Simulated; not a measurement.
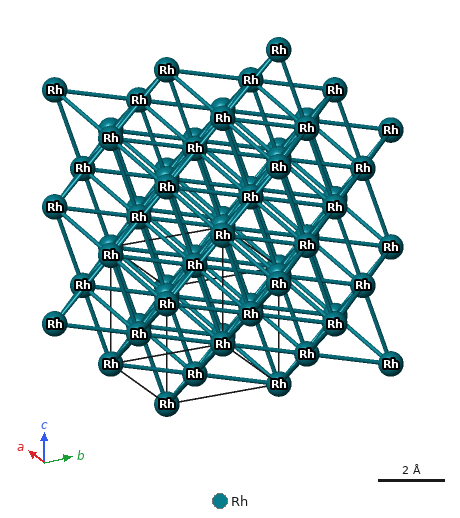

This is a symmetric starting cell of Rh. A ball-and-stick model of the conventional cell (4 times the calculation's cell), repeated 2 × 2 × 2 with one cell outlined, seen from a free direction. Lengths and directions refer to the drawn axes.

The calculation used an electronic-structure code, DFT PBE, scalar-relativistic, plane waves, PAW. (plane-wave cutoff 420 eV; k-point mesh 16 × 18 × 18; occupations gaussian; smearing width 0.1 eV; no spin polarisation)

The variant: The cell is strained by +12.8 % along [1 −1 −1] and +0.8 % across it (volume +14.7 %), the atoms keeping their fractional coordinates. No relaxation follows. The starting cell wasn't computed here and needn't be at equilibrium, so the pressure needn't be due to the change alone.

> Predict the response.

The pressure is −18.7 GPa (not all of it need come from the change, since the unchanged cell can be under pressure at this level too). The principal stresses (compression positive) are −34.4 GPa along [1 −1 −1] and −10.8 GPa across it. All forces vanish by symmetry. Among the bonded contacts that change: Rh–Rh 2.689 → 2.712 to 2.931 Å. The space group (tolerance 0.01 Å) goes from Fm-3m (No. 225) to R-3m (No. 166).

The changed structure in the same view:

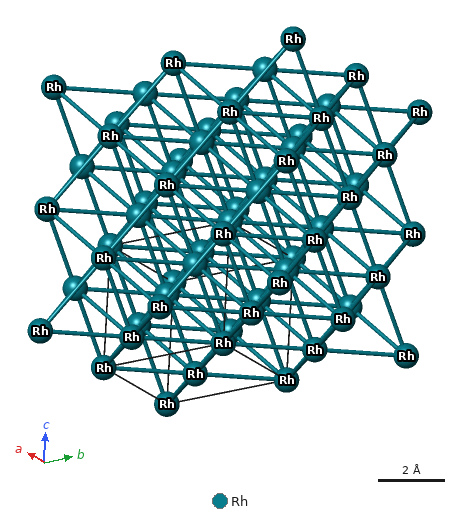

Run time: the PBE single point behind this took 45 s (wall time) on one thread (processor not recorded). Launch command: `dft run input.yaml --threads 1 --pin off --max-ram 1331MiB --backend cpu --events-out ev --progress --plain --runs-dir out`. The program was a development build.
